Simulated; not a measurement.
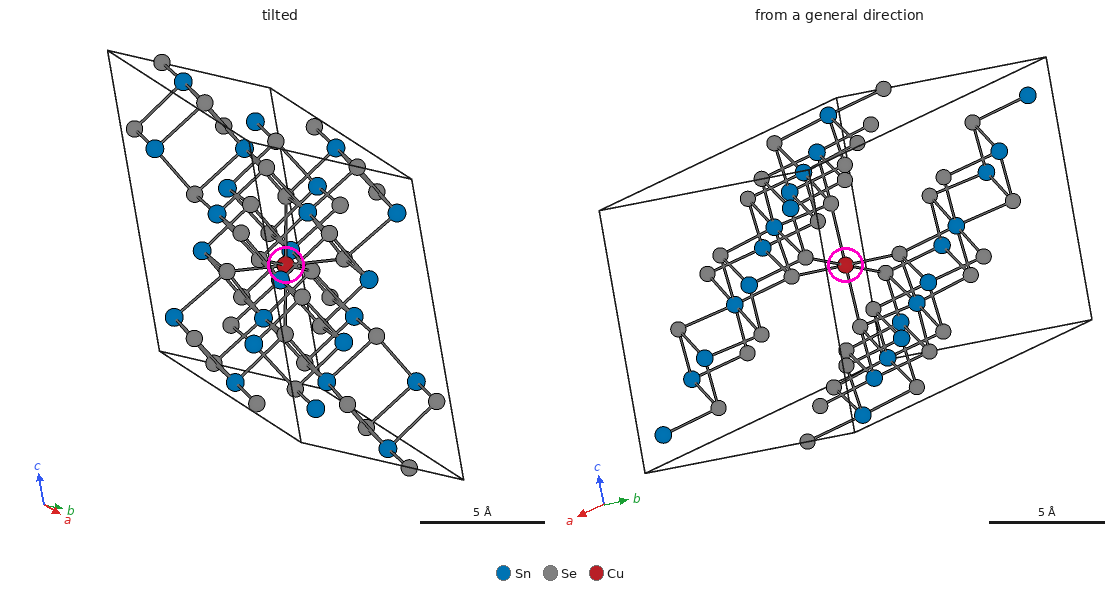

Figure: ball-and-stick view slightly off an axis and from a general direction. Lines trace the edges of the supercell. The host is SnSe2, in a cell of 48 sites, and the cell carries a charge of +1. A ring marks the defect's site.

What kind of defect was put in?

An interstitial copper atom. It is bonded to six Se in a distorted octahedral arrangement at about 2.7 to 2.8 Å.

It derives from a structure listed in the Materials Project, repeated into a supercell with a point defect put in. Earlier steps of the study, as a rule a relaxation of our own, may have changed the cell and positions, so they can lie some per cent off the listed ones. It was set up as input for a calculation with the program.

The PBE relaxation behind this was stopped at its time limit after 4.3 min of wall time on 4 threads of Intel Xeon Platinum 8488C (Sapphire Rapids). Shared machine; development build.
